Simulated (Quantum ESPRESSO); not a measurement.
**Energy of TiSi along an even scaling of the cell**

System: TiSi (Amm2, 2 atoms in the cell).
Method: Kohn-Sham DFT of a periodic cell, r2SCAN, SG15 PBE 1.2, no spin polarisation (Quantum ESPRESSO 7.5).

The 7 runs differ only in the geometry, by an even scaling of the cell at fixed fractional positions. The structure derives from a Materials Project entry.

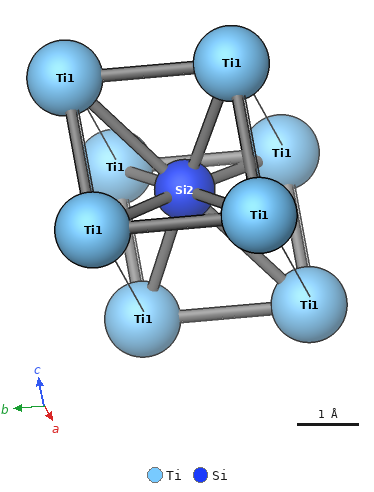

Figure 1. The structure of run 4 (ball-and-stick view of the cell of the calculation, seen at an oblique angle; atoms are numbered from 1 in the order of the input). An atom can appear more than once, as a periodic image.

### Input of run 4
```
&CONTROL
  calculation = 'scf'
  prefix = 'pwscf'
  outdir = './tmp'
  pseudo_dir = './pseudo'
  tstress = .true.
  disk_io = 'nowf'
/
&SYSTEM
  ibrav = 0
  nat = 2
  ntyp = 2
  ecutwfc = 70
  nbnd = 14
  input_dft = 'r2scan'
  occupations = 'smearing'
  smearing = 'fd'
  degauss = 0.00367493
  nosym = .true.
  nr1 = 40
  nr2 = 32
  nr3 = 32
/
&ELECTRONS
  conv_thr = 1d-08
  electron_maxstep = 120
  mixing_beta = 0.5
/
ATOMIC_SPECIES
Ti    47.8670 Ti_ONCV_PBE-1.2.upf
Si    28.0850 Si_ONCV_PBE-1.2.upf
CELL_PARAMETERS angstrom
   3.7989490000    0.0000000000    0.0000000000
   0.0000000000    1.8066970000    2.1394810000
   0.0000000000   -1.8066970000    2.1394810000
ATOMIC_POSITIONS crystal
Ti     0.0000000000    0.0448360000    0.0448360000
Si     0.5000000000    0.5566640000    0.5566640000
K_POINTS automatic
6 8 8 0 0 0
```

Command:
```bash
OMP_NUM_THREADS=1 mpirun -n 2 pw.x -nk 2 -in pw.in > pw.out
```

Lattice vectors (Å) and fractional positions of run 4:
```
   3.798949    0.000000    0.000000
   0.000000    1.806697    2.139481
   0.000000   -1.806697    2.139481
Ti  0.000000  0.044836  0.044836
Si  0.500000  0.556664  0.556664
```

Run 6 differs from it as follows:
```diff
-   3.7989490000    0.0000000000    0.0000000000
-   0.0000000000    1.8066970000    2.1394810000
-   0.0000000000   -1.8066970000    2.1394810000
+   3.8489409040    0.0000000000    0.0000000000
+   0.0000000000    1.8304720554    2.1676352944
+   0.0000000000   -1.8304720554    2.1676352944
```

### Results, with one run withheld

```csv
run,volume per atom (Å³),"free energy per atom, from the lowest run given (meV)",pressure (GPa)
1,13.803,18.72,8.44
2,14.097,6.50,4.91
3,14.391,0.45,1.71
4,14.684,0.00,−1.19
5,14.978,4.62,−3.82
6,15.272,?,?
7,15.566,27.13,−8.32
```

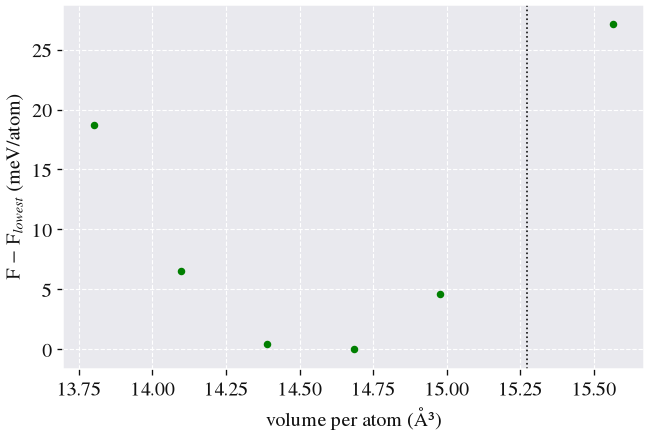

Figure 2. Free energy per atom of the runs given; the dotted line marks run 6.

What should run 6 give?

A cubic polynomial in V^(−2/3) (the Birch–Murnaghan form), fitted to the 6 runs given, misses them by at most 0.01 meV per atom. With x = V^(−2/3) − 0.16765 Å⁻², it reads F = −0.44561 − 52.847 x + 5.1772e+05 x² − 30346 x³ (meV per atom). At run 6 it gives 13.80 meV per atom, and the run itself gives 13.81. The slope of the fit gives a pressure −dF/dV of −6.17 GPa there, and the run prints −6.19 GPa. The fit has its minimum at 14.561 Å³ per atom, where V d²F/dV² gives 142 GPa. Cell shape and fractional positions are held, so this is the stiffness under even scaling; the relaxed bulk modulus wasn't computed.

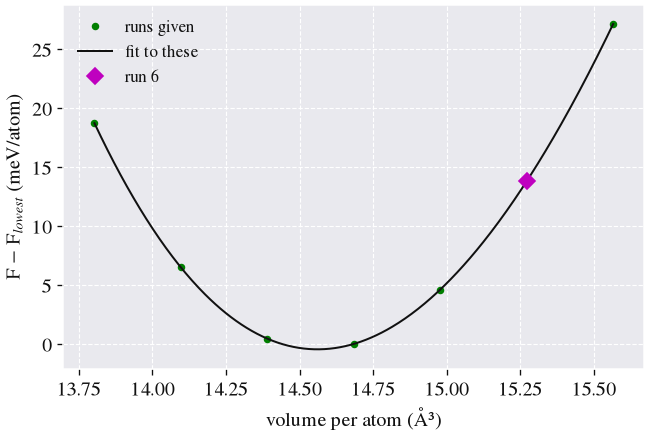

Figure 3. The fit and the withheld run.

### Some lines of the output (run 6)
```
[...]
     total energy              =    -123.29179352 Ry
     total energy              =    -123.32070057 Ry
     total energy              =    -123.31062356 Ry
     total energy              =    -123.35703945 Ry
     total energy              =    -123.35876083 Ry
     total energy              =    -123.35884796 Ry
     total energy              =    -123.35886197 Ry
     total energy              =    -123.35886261 Ry
     total energy              =    -123.35886263 Ry
     the Fermi energy is    12.8670 ev
!    total energy              =    -123.35886263 Ry
     The total energy is F=E-TS. E is the sum of the following terms:
     Computing stress (Cartesian axis) and pressure
          total   stress  (Ry/bohr**3)                   (kbar)     P=      -61.86
```

Notes: Further notes kept with the run: potentials made for another functional. Points of doubt noted for this run: potentials made for another functional.

Run times: 7 timed runs behind this (r2SCAN single point; inputs of 2 atoms) took 76 to 89 s of wall time each (median 83 s), on 2 MPI ranks of Intel Xeon Platinum 8488C (Sapphire Rapids). The hosts were shared with other jobs, which can slow a run.
